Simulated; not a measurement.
This input was run:

```
crystal:
  lattice:
    - [3.8393193536, 0.0, -0.0291340694]
    - [0.0, 3.8599106231, 0.0]
    - [-1.8674580707, 0.0, 6.5183933817]
  atoms:
    - { symbol: Ta, position: [0.6461571497, 0.0, 0.7921494031] }
    - { symbol: Ta, position: [0.3538428503, 0.0, 0.2078505969] }
    - { symbol: O, position: [0.6498526291, 0.5, 0.7990085008] }
    - { symbol: O, position: [0.3501473709, 0.5, 0.2009914992] }
    - { symbol: O, position: [0.1852657887, 0.0, 0.870307534] }
    - { symbol: O, position: [0.8147342113, 0.0, 0.129692466] }
    - { symbol: O, position: [0.5, 0.0, 0.5] }
basis:
  ecutwfc: 420
kpoints:
  mp_grid: { grid: [8, 8, 4] }
hamiltonian:
  xc: pbesol
scf:
  occupations: { method: gaussian, width: 0.01 }
  n_extra_bands: 28
output:
  eigenvalues: true
  optics: { e_range: [0, 14], sigma: 0.1, nscf_kmesh: { grid: [12, 12, 8] } }
checkpoint:
  read: start.run
  write: ck
  compress: false
  write_wavefunctions: false
  write_every: 100000
```

Run as:
```bash
dft run input.yaml --threads 4 --pin off --max-ram 12288MiB --backend cpu --events-out ev --progress --plain --runs-dir out
```

What does the optical spectrum look like?

The smallest direct gap is 2.78 eV; Im ε reaches a twentieth of its peak at about 3.1 eV. The most prominent peaks of Im ε (xx) lie at 5.1 eV (7.6), 6.6 eV (11), 9.3 eV (5.4) and 10.5 eV (4.3). For yy they lie at 3.3 eV (15), 4.9 eV (9.1), 5.9 eV (9.9) and 9.6 eV (6.3). For zz they lie at 5.3 eV (9.8), 6.1 eV (7.6) and 9.8 eV (6.7). All three diagonal components differ: the response is biaxial. It absorbs visible light at this level: direct transitions start within the visible range (semilocal gaps are too small, so the true onset lies higher).

Independent particles: no excitons or local fields. Re ε holds only the bands summed; completed, the static electronic values are 4.87, 6.88 and 4.93. Spin-orbit coupling is left out, which matters for Ta.

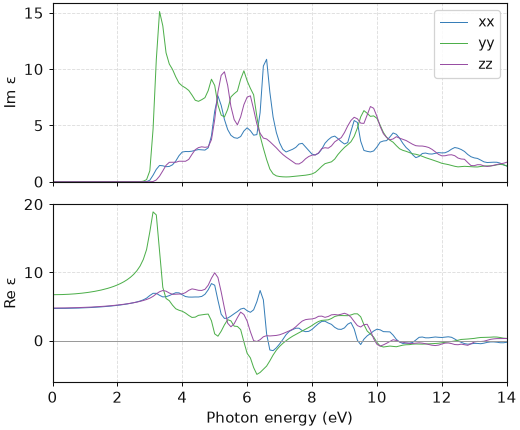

Imaginary and real parts of the dielectric function from interband transitions, 12×12×8 mesh, 0.1 eV broadening.

Run time: the PBEsol single point behind this (7 atoms in its input) needed 4.2 min (wall time) on 4 threads of Intel Xeon at 2.5 GHz (Skylake/Cascade Lake), with a peak memory of 5.5 GiB. The host was shared, and the program was a development build.
